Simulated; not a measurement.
## A series of single points on Ti

System: Ti (C2/c, 4 atoms in the cell).
Method: DFT PBE, scalar-relativistic, plane waves, PAW, PAW set soft_1, no spin polarisation.

The 5 runs differ only in the geometry, by a shift of atoms along one path in a fixed cell. The shift s is measured from run 3: Ti2 moves along the Cartesian direction (−1.00, 0.00, 0.00), and Ti1, Ti3 and Ti4 with it in fixed proportion. The structure derives from an entry of the Crystallography Open Database.

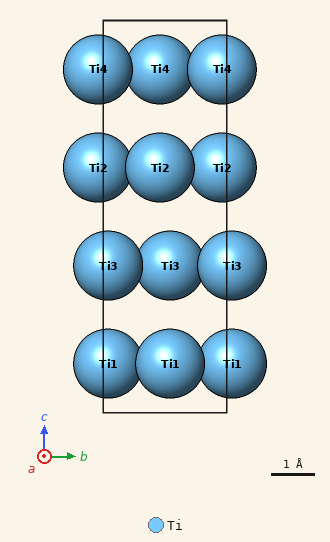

Figure 1. The structure of run 3 (spheres-only view of the cell 2 times as large as that of the calculation, set on its symmetry axes, along the a axis; atoms are numbered from 1 in the order of the input).

## Input of run 3
```yaml
crystal:
  lattice:
    - [2.9382568836, 0.0, 0.0]
    - [-1.4691284418, 2.544605104, 0.0]
    - [0.0, 0.0, 9.3011146031]
  atoms:
    - { symbol: Ti, position: [0.2922885899, 0.6666666667, 0.125] }
    - { symbol: Ti, position: [0.3743780768, 0.6666666667, 0.625] }
    - { symbol: Ti, position: [0.6256219232, 0.3333333333, 0.375] }
    - { symbol: Ti, position: [0.7077114101, 0.3333333333, 0.875] }
basis:
  ecutwfc: 520.0
kpoints:
  mp_grid: { grid: [18, 18, 6] }
hamiltonian:
  xc: pbe
  pseudopotentials: { kind: paw, paw: { folder: soft_1 } }
scf:
  occupations: { method: gaussian, width: 0.15 }
output:
  forces: true
  stress: true
  eigenvalues: true
```

Command:
```bash
dft run input.yaml --threads 4 --pin off --max-ram 8192MiB --backend cpu --events-out ev --progress --plain --runs-dir out
```

Run 4 differs from it as follows:
```diff
-    - { symbol: Ti, position: [0.2922885899, 0.6666666667, 0.125] }
-    - { symbol: Ti, position: [0.3743780768, 0.6666666667, 0.625] }
-    - { symbol: Ti, position: [0.6256219232, 0.3333333333, 0.375] }
-    - { symbol: Ti, position: [0.7077114101, 0.3333333333, 0.875] }
+    - { symbol: Ti, position: [0.305970171, 0.6666666667, 0.125] }
+    - { symbol: Ti, position: [0.3606964956, 0.6666666667, 0.625] }
+    - { symbol: Ti, position: [0.6393035044, 0.3333333333, 0.375] }
+    - { symbol: Ti, position: [0.694029829, 0.3333333333, 0.875] }
```

## Results, with one run withheld

```csv
run,shift s of Ti2 (Å),"free energy per atom, from the lowest run given (meV)",pressure (GPa),force along the path (eV/Å)
1,−0.0804,28.76,−0.12,1.157
2,−0.0402,18.12,−0.09,0.955
3,0.0000,9.67,−0.05,0.724
4,0.0402,?,?,?
5,0.0804,0.00,0.03,0.239
```

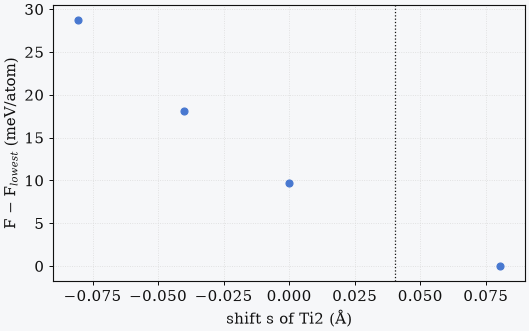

Figure 2. Free energy per atom of the runs given; the dotted line marks run 4.

What should run 4 give?

A quadratic polynomial in the coordinate, fitted to the 4 runs given, misses them by at most 0.05 meV per atom. With x = s + 0.0100, it reads F = 11.568 − 193.48 x + 723.99 x² (meV per atom). At run 4 it gives 3.68 meV per atom, and the run itself gives 3.61. The slope of the fit gives a force −dF/ds of 0.483 eV/Å along the path (summed over the atoms that move), and the printed forces give 0.481 eV/Å. The fit has no minimum inside this range.

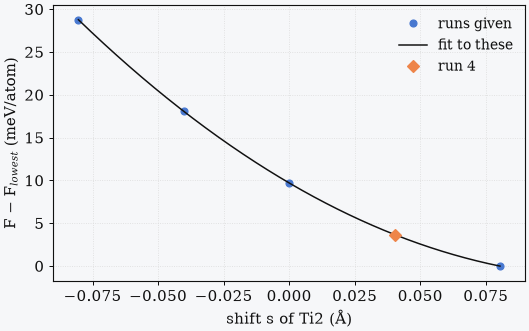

Figure 3. The fit and the withheld run.

## Output, shortened to warnings, some set-up lines, iterations and results (run 4)
```
Basis set: ecut = 520 eV, 1919 PW (Γ), exchange–correlation on 48×48×144 points (8 copies of the dense FFT grid, shifted against one another)
Symmetry: 4 space group operations
k-points: 524 of 1944
Initial density: superposition of atomic densities (chi_scale 0.1, normalization cell)
[...]
SCF iter   1: F=—  HF=-9999.461416 eV  |F-HF|=—  |Δ(HF+E_count)|=         —  Δρ=5.84e-2  dr2=2.48e0  ethr=3.10e-3  ⟨swp⟩=3.8  Hψ=49603  notcnv=0
SCF iter   2: F=—  HF=-9998.831679 eV  |F-HF|=—  |Δ(HF+E_count)|=   6.30e-1  Δρ=2.63e-2  dr2=5.36e-1  ethr=3.10e-3  ⟨swp⟩=2.4  Hψ=27098  notcnv=0  defer=11
SCF iter   3: F=—  HF=-9998.683662 eV  |F-HF|=—  |Δ(HF+E_count)|=   1.48e-1  Δρ=5.60e-3  dr2=1.65e-2  ethr=1.12e-3  ⟨swp⟩=2.1  Hψ=21827  notcnv=0  defer=11
SCF iter   4: F=—  HF=-9998.684215 eV  |F-HF|=—  |Δ(HF+E_count)|=   5.53e-4  Δρ=9.04e-4  dr2=4.05e-4  ethr=3.44e-5  ⟨swp⟩=2.1  Hψ=21672  notcnv=0  defer=11
SCF iter   5: F=—  HF=-9998.684237 eV  |F-HF|=—  |Δ(HF+E_count)|=   2.17e-5  Δρ=1.28e-4  dr2=9.28e-6  ethr=8.43e-7  ⟨swp⟩=2.2  Hψ=24099  notcnv=0  defer=10
SCF iter   6: F=—  HF=-9998.684211 eV  |F-HF|=—  |Δ(HF+E_count)|=   2.59e-5  Δρ=4.18e-5  dr2=7.78e-7  ethr=1.93e-8  ⟨swp⟩=2.0  Hψ=19322  notcnv=0  defer=10
SCF iter   7: F=-9998.684210 eV  HF=-9998.684210 eV  |F-HF|=8.86e-9  |Δ(HF+E_count)|=   2.21e-7  Δρ=7.96e-6  dr2=4.56e-8  ethr=2.08e-10  ⟨swp⟩=5.9  Hψ=60670  notcnv=0
SCF 1 converged in 7 iterations: F = -9998.684210 eV  dr2 = 4.56e-8
SCF converged after 7 iterations
Free energy (F): -9998.684210 eV
Harris-Foulkes:  -9998.684210 eV  (|F-HF|=8.86e-9)
Internal energy: -9998.637132 eV  (E = F + TS)
E sigma→0 (E₀):  -9998.660671 eV
Entropy (-TS):   -0.047078 eV (-11.770 meV/atom)
Fermi energy:    13.264517 eV
--- Per-component energies (eV) ---
  E_band       = -634.859414
  E_kinetic    = 1124.352676
  E_local      = -3494.833329  (includes V_loc(G=0)·N_el)
  E_nonlocal   = 241.834034
  E_hartree    = 1385.605286
  E_xc         = -464.600023
  E_vxc        = -581.759437  (∫ρ·V_xc dr)
  E_paw        = -4168.663063  (= ΣΔE_a)
  E_vpaw       = -695.656207  (= ΣTr[D̂ρ^β])
  E_aug_tail   = -0.000113  (compensation charges beyond the density's cutoff)
  E_ewald      = -4622.332600
  E_smearing   = -0.047078  (= −TS)
  E_closure    = 0.000000  (closes the sum)
  Σ components = -9998.684210   (vs F -9998.684210, Δ=0.00e0)
--- Forces (eV/Å), atoms counted from 1 ---
  atom   1  Ti     0.12018999     0.00537553     0.02183691
  atom   2  Ti    -0.12018999     0.00537553     0.02183691
  atom   3  Ti     0.12018999    -0.00537553    -0.02183691
  atom   4  Ti    -0.12018999    -0.00537553    -0.02183691
  max |Σ_I F_I| component: 2.78e-17 eV/Å
--- Stress (GPa, compression-positive) ---
        0.033230       0.000000       0.000000
        0.000000      -0.128692       0.085340
        0.000000       0.085340       0.092780
  P = ⅓ Tr σ = -0.0009 GPa (-0.009 kbar)
```

Run times: 5 timed runs behind this (PBE single point; inputs of 4 atoms) took 17 s of wall time each, on 4 threads of Arm Neoverse V1. The hosts were shared, so the times are rough. The program was a development build.
